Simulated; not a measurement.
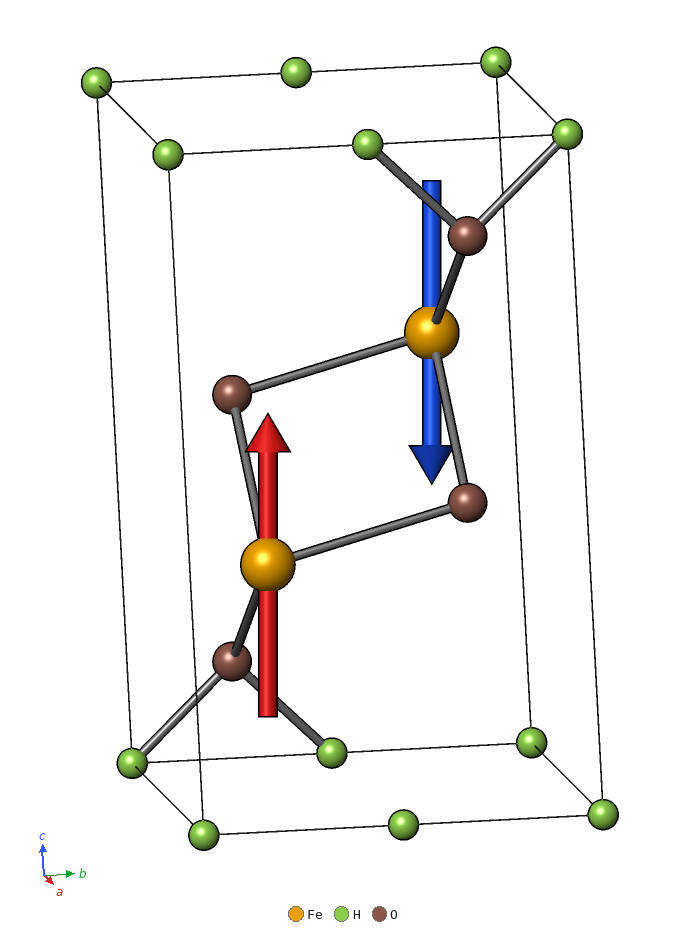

An orthographic ball-and-stick view of the structure, slightly off an axis. Atoms at the boundary of the cell (the run's own, in a reduced setting) (the box) are drawn once for each face, edge or corner they touch. Arrows are the site magnetic moments above 0.25 μB (those induced on non-metal atoms are left out); longer means larger, and red and blue are up and down (without spin-orbit coupling the axis itself is arbitrary).

This is the lowest state found for FeHO₂. Setup: DFT, PAW plane waves, r2SCAN+U; plane-wave cutoff 500 eV, k-points about 0.35 Å⁻¹ apart, Fermi-Dirac smearing of 0.1 eV, U_eff = 1.12 eV on Fe d, collinear spins.

> What is the magnetic arrangement?

Antiferromagnetic (within this cell). Site moments: 1 Fe +4.0 μB and 1 Fe −4.0 μB. The net spin moment of the whole cell is 0.0 μB.

The model is a structure as deposited in the Crystallography Open Database, scaled to 104.6 % of the listed volume; its atoms and cell weren't optimised. It went into a calculation with the program.

At this level of theory the cell isn't at rest (stretched, at -9 GPa), so its distances can differ from those at equilibrium, the more so the softer the solid, and its magnetic state may change on relaxation.

The run behind this (8 atoms in its input) took 3.7 min (wall time) on one thread (processor not recorded). The program was a development build.
